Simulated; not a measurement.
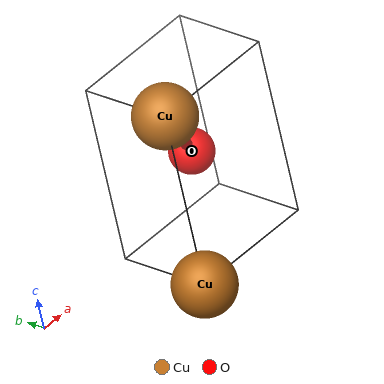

System: CuO, space group P1 (No. 1). The picture shows the conventional cell.

Structure:
```cif
data_structure
_symmetry_space_group_name_H-M 'P 1'
_symmetry_Int_Tables_number 1
_cell_length_a 2.9933
_cell_length_b 2.9933
_cell_length_c 5.1845
_cell_angle_alpha 73.221
_cell_angle_beta 73.221
_cell_angle_gamma 60.000
_cell_volume 37.93
loop_
_atom_site_label
_atom_site_type_symbol
_atom_site_fract_x
_atom_site_fract_y
_atom_site_fract_z
_atom_site_occupancy
Cu1 Cu 0.50389 0.47699 0.48801 1
Cu2 Cu 0.00389 0.97699 0.98801 1
O1 O 0.74611 0.77301 0.76199 1
O2 O 0.24611 0.27301 0.26199 1
```

Method: all-electron LAPW DFT, no spin polarisation; energies at scaled volumes of the given cell, shape and fractions fixed, counted from the fit's minimum, third-order Birch-Murnaghan fit. Level: PBE.

| setting | value |
| --- | --- |
| k mesh | 10×10×6 |
| occupations | Fermi–Dirac |
| smearing width | 0.05 eV |
| potentials | all electron LAPW, scalar relativistic |
| program settings | basis error eV/atom 0.001 |

Predict the energy against volume. The volume takes the values 8.91, 9.10, 9.29, 9.48, 9.67, 9.86, 10.05 Å³/atom.

A third-order Birch–Murnaghan fit gives V0 = 9.78 Å³/atom, B0 = 170 GPa and B′ = 4.7. The energy is 48.32 meV/atom at volume 8.91 Å³/atom and 3.86 meV/atom at 10.05 Å³/atom; the lowest computed point is at volume 9.86 Å³/atom (0.38 meV/atom), and no other minimum shows.

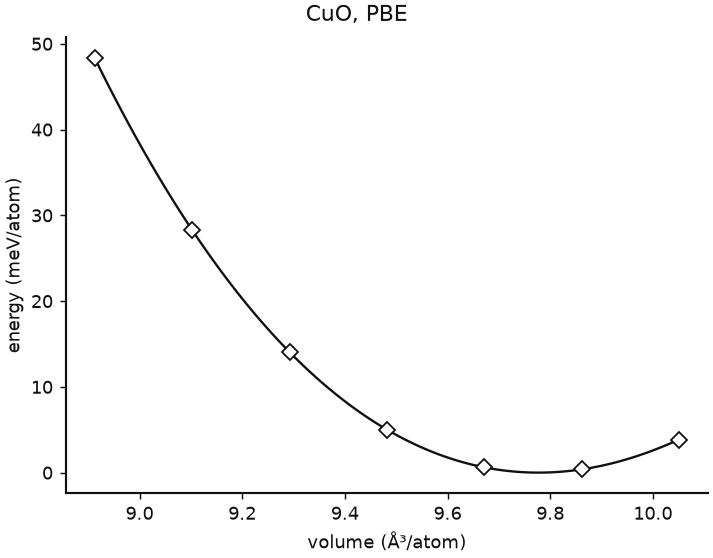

Caveats: the atomic fractions, and in a volume scan the shape, are frozen while scaling, which makes layered, chain and framework solids too stiff.

Run time: a run of the PBE equation of state behind this (4 atoms in its input) took 21 min of wall time on 2 threads of Arm Neoverse V1. The host was shared, and the program was a development build.
